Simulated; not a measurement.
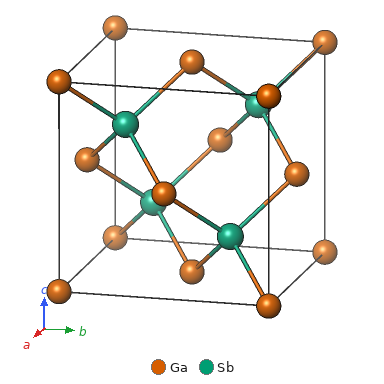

System: GaSb, space group F-43m (No. 216). The picture shows the conventional cell.

Starting cell:
```cif
data_structure
_symmetry_space_group_name_H-M 'P 1'
_symmetry_Int_Tables_number 1
_cell_length_a 4.3261
_cell_length_b 4.3261
_cell_length_c 4.3261
_cell_angle_alpha 60.000
_cell_angle_beta 60.000
_cell_angle_gamma 60.000
_cell_volume 57.25
loop_
_atom_site_label
_atom_site_type_symbol
_atom_site_fract_x
_atom_site_fract_y
_atom_site_fract_z
_atom_site_occupancy
Ga1 Ga 0.00000 0.00000 0.00000 1
Sb1 Sb 0.75000 0.75000 0.75000 1
```

Calculation: periodic Kohn-Sham DFT of a crystal at fixed atoms, scaled to the stated factor times the given cell; pressure positive in compression. Level: PBE.

- method: frozen-core PAW
- relativity: scalar
- k mesh: 12×12×12
- occupations: Fermi–Dirac
- smearing width: 0.08 eV
- wave cutoff: 420 eV
- PAW set: soft_2

V(given) is 28.62 Å³/atom.

What does the calculation give for the pressure against V/V(given)? The V/V(given) takes the values 0.96, 0.98, 1.00, 1.02, 1.04.

The pressure falls from 4.815 GPa at V/V(given) 0.96 to 0.341 GPa at 1.04.

| V/V(given) | pressure (GPa) |
| --- | --- |
| 0.96 | 4.815 |
| 0.98 | 3.506 |
| 1.00 | 2.335 |
| 1.02 | 1.284 |
| 1.04 | 0.341 |

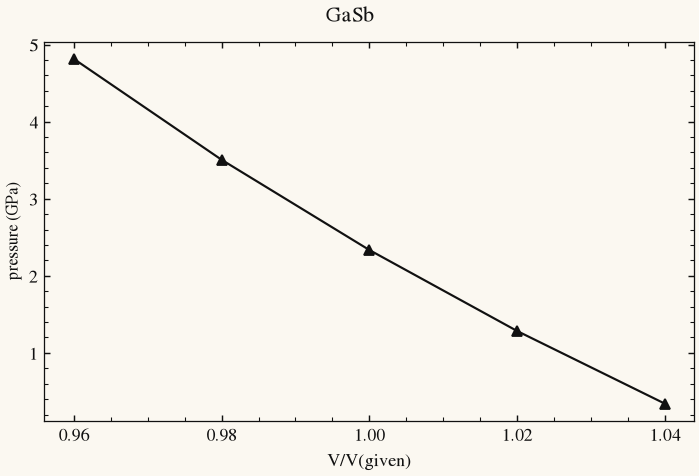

Limits of the calculation: no spin-orbit coupling on heavy atoms; small gap, it may come from the mesh; the volumes run don't bracket the minimum of the energy, so any equilibrium value is extrapolated.

Run times: 5 timed runs behind this (inputs of 2 atoms) took 6.4 to 26 s of wall time each (median 7.2 s), on one thread of Arm Neoverse V2. Launch command: `dft run input.yaml --threads 1 --pin off --max-ram 2048MiB --backend cpu --events-out ev --progress --plain --runs-dir out`. The hosts were shared with other jobs. The program was a development build.
